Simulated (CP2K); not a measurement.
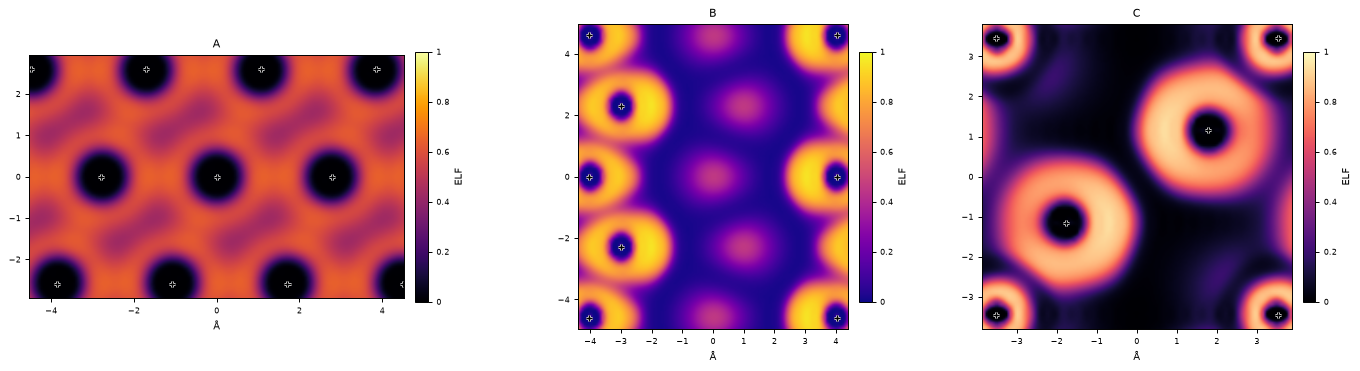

The ELF of 3 systems, each on a plane through atoms (crosses mark nuclei in the plane).

Theory: Kohn-Sham DFT of a periodic cell, PBE, GTH-PBE with UZH-TZVP basis in CP2K 2026.2.

System 1: Al, the (11̄0) plane of the conventional cell. Space group P-1; a structure from a database of computed crystals, not necessarily the ambient phase; changed on purpose from its base cell (cell strained at random at fixed volume); computed pressure about 4 GPa in this cell.

```
Al
1.0
     0.75981    1.28684    2.23152
     0.98348   -2.57006    0.00000
     1.06670    1.28323   -2.23152
Al
1
Cartesian
  1.4050 0.0000 0.0000
```

System 2: HfTe$_{2}$, the (110) plane of the conventional cell. Space group P-3m1; a structure from a database of computed crystals, not necessarily the ambient phase.

```
Hf Te
1.0
     3.99240    0.00000    0.00000
    -1.99620    3.45752    0.00000
     0.00000    0.00000    7.03236
Hf Te
1 2
Direct
  0.00000 0.00000 0.00000
  0.66667 0.33333 0.75270
  0.33333 0.66667 0.24730
```

System 3: Se, the (100) plane of the conventional cell. Space group Cmcm; a structure from a database of computed crystals, not necessarily the ambient phase; computed pressure about 2 GPa in this cell.

```yaml
crystal:
  lattice:
    - [0.90992, 2.63591, 0.00000]
    - [-7.63585, 2.63591, 0.00000]
    - [0.00000, 0.00000, 4.61343]
  atoms:
    - { symbol: Se, position: [0.00000, 0.93566, 0.25000] }
    - { symbol: Se, position: [0.50000, 0.43566, 0.25000] }
    - { symbol: Se, position: [0.00000, 0.06434, 0.75000] }
    - { symbol: Se, position: [0.50000, 0.56434, 0.75000] }
```

Match each panel to its system.

Panel A is system 1, Al: the plane holds Al. Al–Al (2.79 Å): the ELF peaks at about 0.65 between the atoms. Panel B is system 3, Se: the plane holds Se. Se–Se (2.53 Å): the ELF peaks at about 0.80 between the atoms, as expected for a covalent bond. Panel C is system 2, HfTe$_{2}$: the plane holds Hf and Te. Hf–Te (2.89 Å): the ELF is about 0.60 at the midpoint.

Run times: 3 timed runs behind this (PBE single point) needed 18 to 85 s of wall time each, on one thread of AMD EPYC 9R45 (Zen 5) or Intel Xeon Platinum 8488C (Sapphire Rapids). Launch command of the longest: `OMP_NUM_THREADS=1 cp2k.psmp -i al_scf.inp -o al_scf.out`. The hosts were shared with other jobs.
